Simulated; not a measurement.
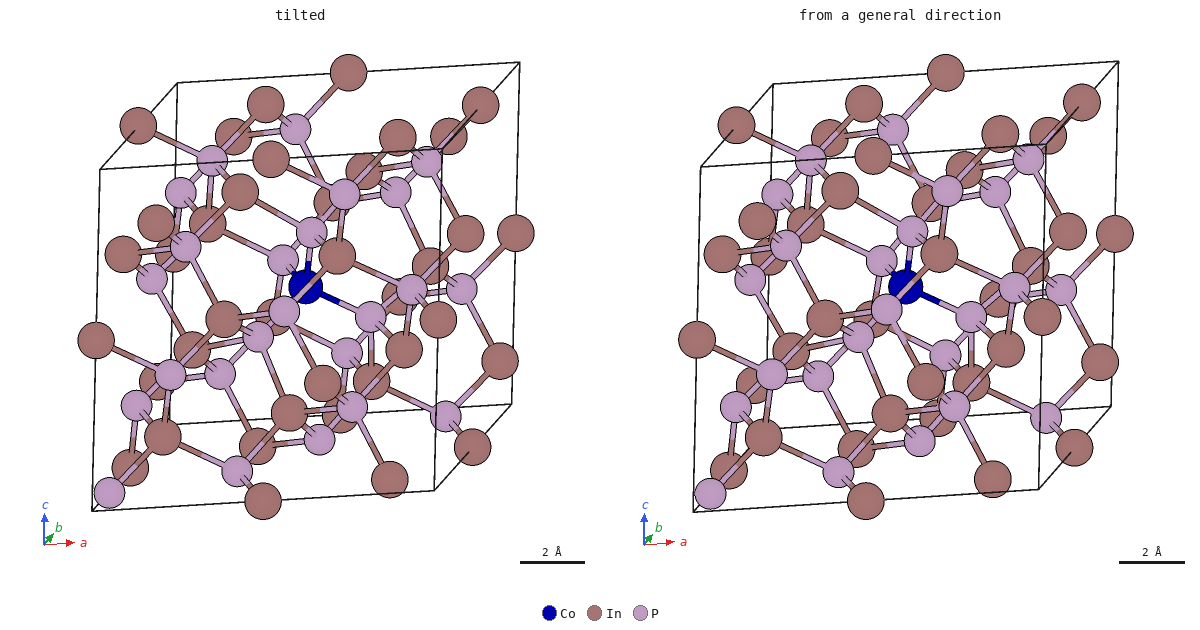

A ball-and-stick rendering, viewed slightly off an axis and from a general direction. The supercell is outlined; an atom on or near a face, edge or corner is repeated at each equivalent position. The host is InP, in a cell of 48 sites, and the cell is neutral.

Describe the defect.

Answer. Cobalt on an indium site (a substitutional impurity). It is bonded to four P in a tetrahedral arrangement at about 2.3 Å.

The numbers come from DFT PBE, scalar-relativistic, plane waves, PAW, using wavefunction cutoff 420 eV, a 2×2×2 k-point grid, Gaussian smearing of 0.01 eV, collinear spins.

Is a magnetic moment found?

Answer. Yes, a net moment of 2.0 μB per cell in this solution.

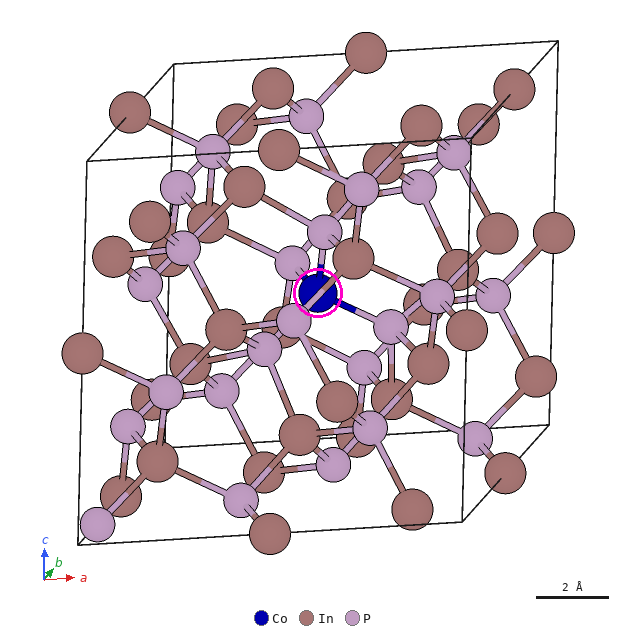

The same cell with a ring at the defect's site.

The atoms were relaxed in the host's cell with the program, DFT PBE, scalar-relativistic, plane waves, PAW.

A run of the PBE relaxation behind this (48 atoms in its input) took 4.2 min (wall time) on 4 threads of Arm Neoverse V1, with a peak memory of 3.9 GiB. The machine was shared, so the time is rough. The program was a development build.
